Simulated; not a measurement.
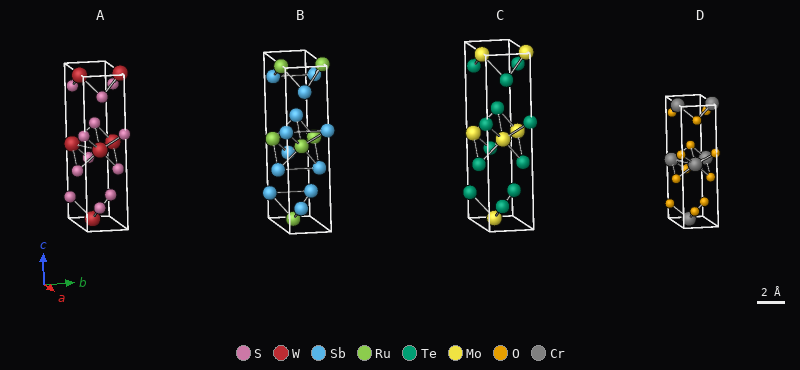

One structure type (space group P2_1/m for the parent) with different elements on its sites, each relaxed in cell and atoms to zero pressure (within 0.1 GPa). Style: ball-and-stick. Shown: the cell of the calculation, slightly off an axis.

Method: DFT LDA, scalar-relativistic, plane waves, PAW. Set-up: plane-wave cutoff 420 eV; occupations gaussian; smearing width 0.1 eV; no spin polarisation. The k-mesh is chosen for each cell (6×12×4, 6×10×4, 8×14×4).

Question: Give the formulas, and rank the crystals by volume per atom, smallest first.

Answer: D = CrO2 (9.5 Å³), A = WS2 (17.4 Å³), B = Sb2Ru (21.4 Å³), C = Te2Mo (24.1 Å³).

Limits of the set-up: without a dispersion correction the spacing of layers or molecules that only dispersion holds together is unreliable.

Time and hardware: 4 of the runs behind this (LDA cell relaxation; inputs of 12 atoms) needed 1.8 to 5.1 min of wall time each, on 2 threads of virtual AMD Turin (Zen 5). The hosts were shared, so the times are rough. The program was a development build.
